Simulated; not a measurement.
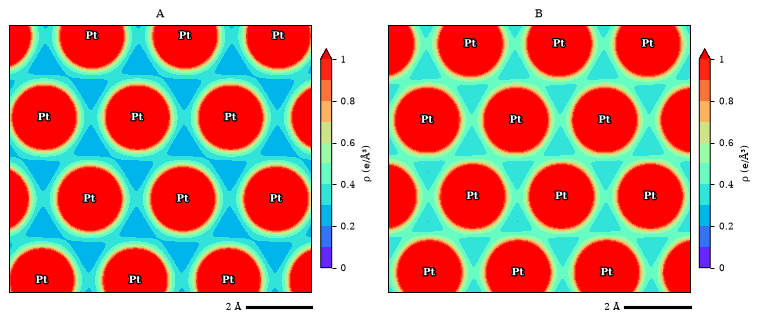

Pt. The valence charge density (pseudo) of two cells that differ in size and shape, on the (100) plane of each (indices in the axes of the calculation cell), at one length scale and on one colour scale: A has 17.0 Å³ an atom and B 14.3.

Space group I4/mmm.

Theory: DFT PBEsol, scalar-relativistic, plane waves, PAW.

In a PAW calculation such maps are meaningful between the atoms, not at the nuclei.

The larger cell:

```xyz
1
Lattice="0.0000 2.0558 2.0068 2.0558 0.0000 2.0068 2.0558 2.0558 0.0000" Properties=species:S:1:pos:R:3 pbc="T T T"
Pt    0.0000    0.0000    0.0000
```

The smaller cell: a = 2.734 Å, b = 2.734 Å, c = 2.700 Å, α = 60.42°, β = 60.42°, γ = 59.16°.

> What does the compression do to the bonding and the properties?

From the larger cell to the smaller, the shortest Pt–Pt contact goes from 2.87 to 2.70 Å, and the density at its midpoint from 0.32 to 0.43 e/Å³; the pressure goes from −25 to 18 GPa.

Time and hardware: of two timed runs behind this (PBEsol single point), the shorter took 17 s of wall time and the longer 21 s, on one thread of Intel Xeon at 2.5 GHz (Skylake/Cascade Lake). The hosts were shared, so the times are rough. The program was a development build.
